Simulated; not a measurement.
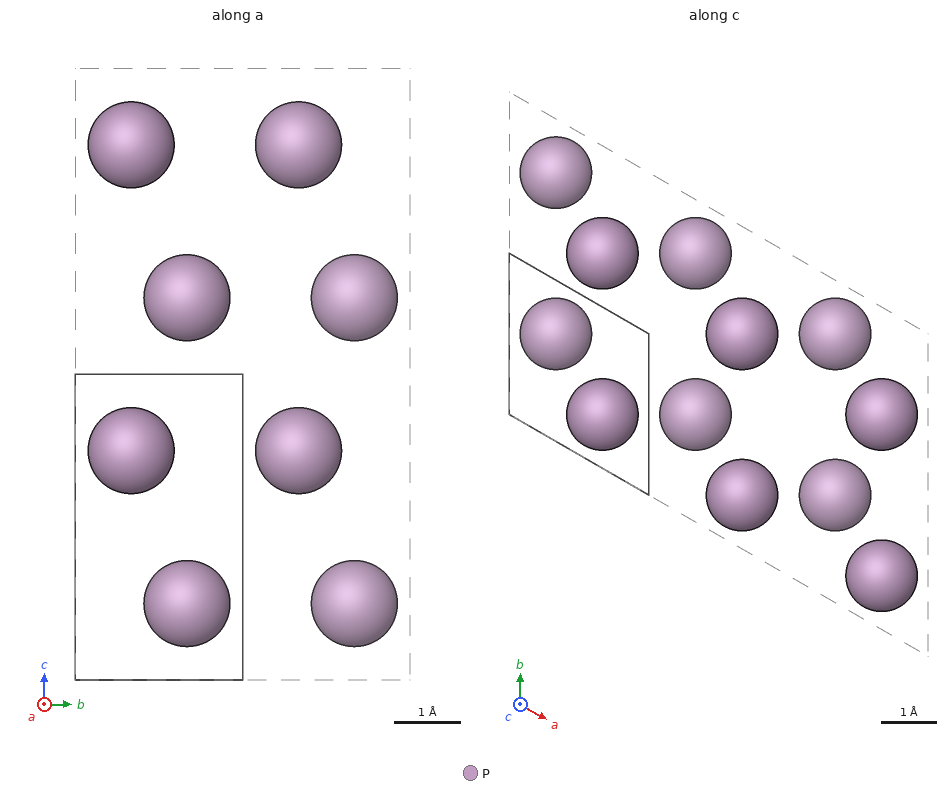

Crystal structure, spheres-only style, seen along the a axis and along the c axis. 3×2×2 cells are drawn; the solid outline is the simulation cell.

The program read this input:
```yaml
crystal:
  lattice:
    - [2.9664476552, 0.0, 0.0]
    - [-1.4832238277, 2.5690190284, 0.0]
    - [0.0, 0.0, 4.6931330246]
  atoms:
    - { symbol: P, position: [0.3333333333, 0.6666666667, 0.25] }
    - { symbol: P, position: [0.6666666667, 0.3333333333, 0.75] }
basis:
  ecutwfc: 420
kpoints:
  mp_grid: { grid: [18, 18, 10] }
hamiltonian:
  xc: pbe
scf:
  occupations: { method: gaussian, width: 0.1 }
output:
  forces: true
  stress: true
  eigenvalues: true
```

Results below were computed with an electronic-structure code, DFT PBE, scalar-relativistic, plane waves, PAW; the settings were plane-wave cutoff 420 eV, the zone sampled with 18×18×10 points, Gaussian smearing of 0.1 eV, no spin polarisation.

### Is the electronic structure metallic or gapped?

No gap: in this calculation bands cross the Fermi level.

### How far is the cell from zero pressure?

The computed pressure is -12.8 GPa (stretched: it would shrink). The stress isn't hydrostatic: its largest component is 13.3 GPa in size.

The structure was taken from a structure as deposited in the Crystallography Open Database, with elements exchanged, so it need not be a known form of the compound. The cell was then strained or its atoms displaced on purpose. A calculation with the program used it as input.

At this level of theory the cell isn't at rest (stretched, at -13 GPa), so its distances can differ from those at equilibrium, the more so the softer the solid.

Run time: the PBE single point behind this (2 atoms in its input) needed 1.9 s on one thread (processor not recorded). The program was a development build.
